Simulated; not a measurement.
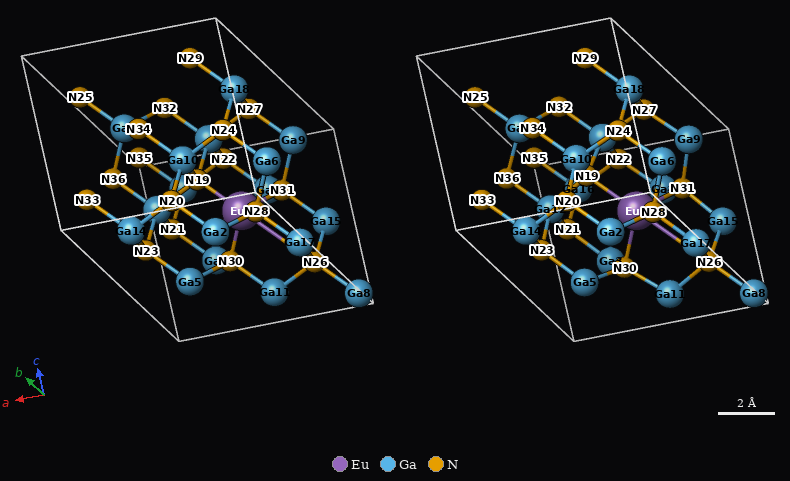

Two geometries of a defect cell of composition EuGa17N18, drawn at one scale. One is the start of a relaxation, the other its converged end. Style: ball-and-stick. Shown: the cell of the calculation (origin shifted), from a free direction.

Method: DFT PBE+U, scalar-relativistic, plane waves, PAW. Settings: plane-wave cutoff 420 eV; k-point mesh 2 × 2 × 2; occupations gaussian; smearing width 0.02 eV; mesh shifted by (0.5, 0.5, 0.5); U Eu 6.0 eV; collinear spin; atoms relaxed in a fixed cell; force threshold 0.03 eV/Å; at most 40 steps.

**Which geometry has the lower energy?**

The right one is the relaxed one. The energy falls by 3.004 eV per cell of the calculation in 4 geometry steps. Largest force component: 6.4 eV/Å at the start, 0.0065 eV/Å at the end. An N atom moves most: 0.26 Å along [1 1 1]. Largest moves by element: N 0.26 Å, Ga 0.07 Å. Eu stays in place. The lattice vectors keep their values. Some distances before and after: Eu–N 1.975 → 2.238 Å, Eu–N 1.967 → 2.213 Å, Ga–N 1.975 → 1.927 Å, Eu–N 3.268 → 3.234 Å. Bond angles that change, for instance: Eu–N–Ga 109.8° → 103.4°, N–Ga–N 109.8° → 103.5°, Ga–N–Ga 109.2° → 114.9°.

Limits of the set-up: the periodic images lie only 7.7 Å apart, so the values are limited by the cell's size.

Time and hardware: the PBE+U relaxation behind this (36 atoms in its input) took 70 s on 8 threads of Arm Neoverse V1, with a peak memory of 2.1 GiB. Command: `dft run input.yaml --threads 8 --pin off --max-ram 16384MiB --backend cpu --events-out ev --progress --plain --runs-dir out`. The host was shared, and the program was a development build.
